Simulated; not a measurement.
TiAl₃

Input

```
crystal:
  lattice:
    - [-1.9339112126, 1.9339112126, 4.1621693629]
    - [1.9339112126, -1.9339112126, 4.1621693629]
    - [1.9339112126, 1.9339112126, -4.1621693629]
  atoms:
    - { symbol: Ti, position: [0.0, 0.0, 0.0] }
    - { symbol: Al, position: [0.5, 0.5, 0.0] }
    - { symbol: Al, position: [0.75, 0.25, 0.5] }
    - { symbol: Al, position: [0.25, 0.75, 0.5] }
basis:
  ecutwfc: 420
kpoints:
  mp_grid: { grid: [20, 20, 20] }
hamiltonian:
  xc: pbesol
scf:
  occupations: { method: gaussian, width: 0.15 }
output:
  forces: true
  stress: true
  eigenvalues: true
  write_density: true
  write_potential: true
  elf: true
  volumetric_format: npy
```

Command:

```sh
dft run input.yaml --threads 1 --pin off --max-ram 2560MiB --backend cpu --events-out ev --progress --plain --runs-dir out
```

Below, planes, directions and counts refer to the conventional cell (a = 3.87 Å, b = 3.87 Å, c = 8.32 Å, α = 90.00°, β = 90.00°, γ = 90.00°).

Space group I4/mmm; a cell that goes back to a database of computed crystals (as listed there, or changed since), not necessarily the ambient phase; computed without spin polarisation.

Computed with an electronic-structure code, DFT PBEsol, scalar-relativistic, plane waves, PAW.

Core electrons are frozen (PAW), and the valence fields are smoothed inside the atomic spheres.

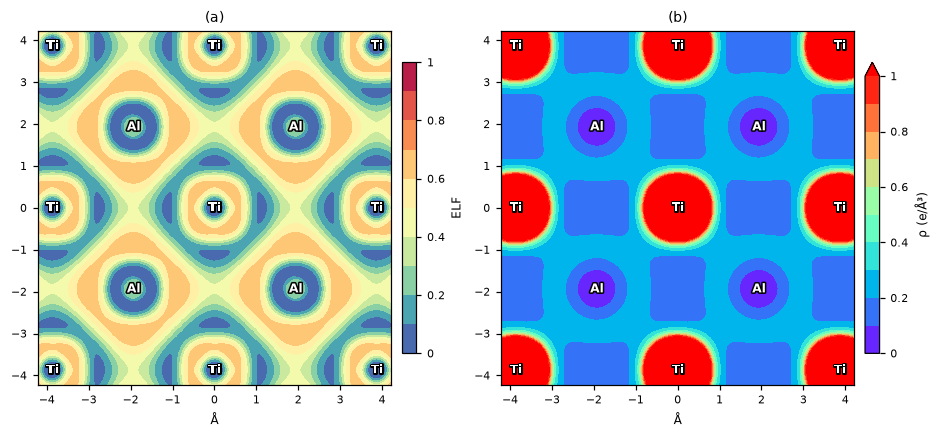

Figure 1. (a) electron localisation function; (b) valence pseudo-density on the (001) plane of the conventional cell.

Question: What do the fields say about this system?

Answer:
- The section cuts through Ti and Al sites.
- Ti–Al (2.73 Å): the density is about 0.22 e/Å³ at the midpoint; the ELF is about 0.35 at the midpoint.
- Between the atoms the lowest density in this plane is 0.15 e/Å³.
- The features right at Ti lie inside the PAW spheres, where the map follows smoothed inner orbitals and isn't to be read closely.

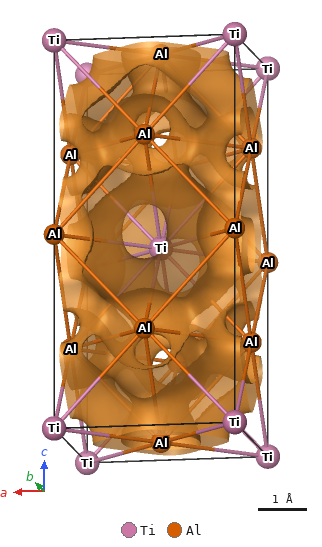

Figure 2. Isosurface of the ELF at 0.55 (orange), seen at an oblique angle. Core shells and regions of very low density are left out. Sticks mark near contacts.

Question: What do the ELF domains correspond to?

Answer: The ELF exceeds this value in one network that runs through the whole crystal, counted in one cell of 8 atoms. Regions shared between cells count once. Along the contacts the grid gives the following. Al–Al (2.73 Å): the ELF peaks at about 0.70 between the atoms.

Question: Does the calculation make it a metal, or give it a gap?

Answer: It is gapless in this calculation (a metal or semimetal).

Time and hardware: the PBEsol single point behind this (4 atoms in its input) took 21 s of wall time on one thread of Intel Xeon 6975P-C (Granite Rapids), with a peak memory of 0.78 GiB. The host was shared, and the program was a development build.
